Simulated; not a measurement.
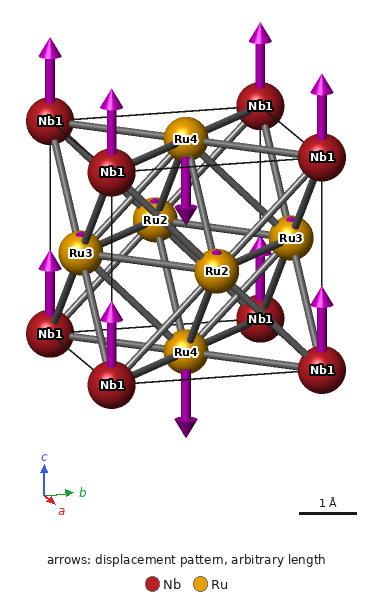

Phonons of a crystal of NbRu3 relaxed at 2 GPa, space group Pm-3m (No. 221), at the zone centre. The optical levels lie at 148 (×3), 166 (×3), 215 (×3) cm⁻¹. One mode is drawn. Displacements are drawn as purple arrows; their common scale and sign are arbitrary. Style: ball-and-stick. Shown: the cell of the calculation, slightly off an axis.

All numbers below come from DFT PBEsol, scalar-relativistic, plane waves, PAW. Set-up: plane-wave cutoff 420 eV; k-point mesh 12 × 12 × 12; occupations fermi dirac; smearing width 0.15 eV; target pressure 2 GPa; no spin polarisation.

The frequencies depend somewhat on the k-mesh and the smearing.

Which of these frequencies is the drawn mode's?

The level at 148 cm⁻¹. This is the T₁u mode (triply degenerate; one member of the set is drawn), the lowest optical level, infrared-active by symmetry. All motion is along c; the kinetic energy is shared as Ru 55 %, Nb 45 %. The crystal is a metal, so free carriers screen the infrared response.

Time and hardware: a run of the PBEsol phonon calculation behind this took 5.7 min on one thread of Arm Neoverse V1, with a peak memory of 2.1 GiB. Command: `dft run input.yaml --threads 1 --pin off --max-ram 3072MiB --backend cpu --events-out ev --progress --plain --runs-dir out`. The host was shared, and the program was a development build.
